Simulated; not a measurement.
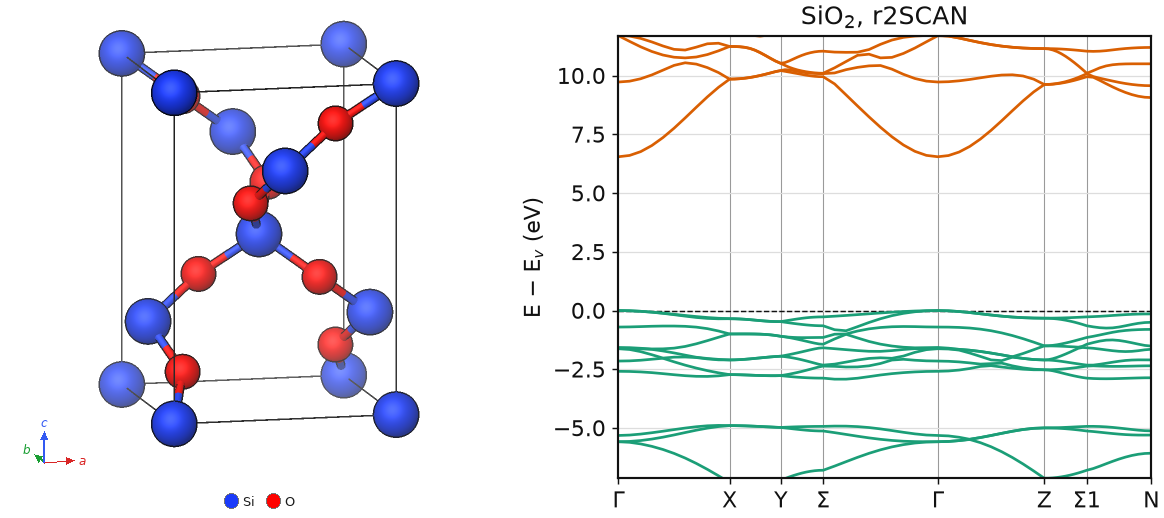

Band structure, beside the structure. Energies are counted from the top of the valence band. The path runs straight from each named point to the next.

System: SiO₂, space group I-42d (No. 122), 6 atoms in the primitive cell.

Space group I-42d (No. 122). a = 4.955 Å, b = 4.955 Å, c = 7.311 Å, α = 90.00°, β = 90.00°, γ = 90.00°
| atom | site | symmetry | x | y | z |
| --- | --- | --- | --- | --- | --- |
| Si | 4a | -4.. | 0.0000 | 0.5000 | 0.2500 |
| O | 8d | .2. | 0.9032 | 0.7500 | 0.1250 |

Level of theory: r2SCAN, all-electron LAPW, no spin polarisation, no spin-orbit coupling, 8×8×8 k mesh, Fermi-Dirac smearing of 0.05 eV.

Metal, semiconductor or insulator, and what is the gap?

The bands leave a gap. The gap along this path is 6.55 eV and direct: both edges lie at Γ.

How many bands meet at the valence-band top?

Two bands meet at the valence-band top at Γ: it is doubly degenerate (spin aside).

What are the direct gaps at Σ1, Z and N?

The direct gaps are 10.23 eV at Σ1, 9.95 eV at Z and 9.21 eV at N.

How much do the top valence band and the lowest conduction band disperse along the path?

The top valence band spans 0.5 eV and the lowest conduction band 3.7 eV.

LDA, GGA and most meta-GGA functionals understate gaps. The usual form of SiO2 is α-quartz. In reduced coordinates of the cell that was run, X is (0, 0, 0.5), Y is (−0.23, 0.23, 0.5), Σ is (−0.365, 0.365, 0.365), Z is (0.5, 0.5, −0.5), Σ1 is (0.365, 0.635, −0.365) and N is (0, 0.5, 0).

Cost: the r2SCAN band structure behind this (6 atoms in its input) needed 36 s of wall time on 4 threads of Intel Xeon 6975P-C (Granite Rapids), with a peak memory of 0.98 GiB. Command: `dft run input.yaml --threads 4 --pin off --max-ram 12288MiB --backend cpu --events-out ev --progress --plain --runs-dir out`. The host was shared, and the program was a development build.
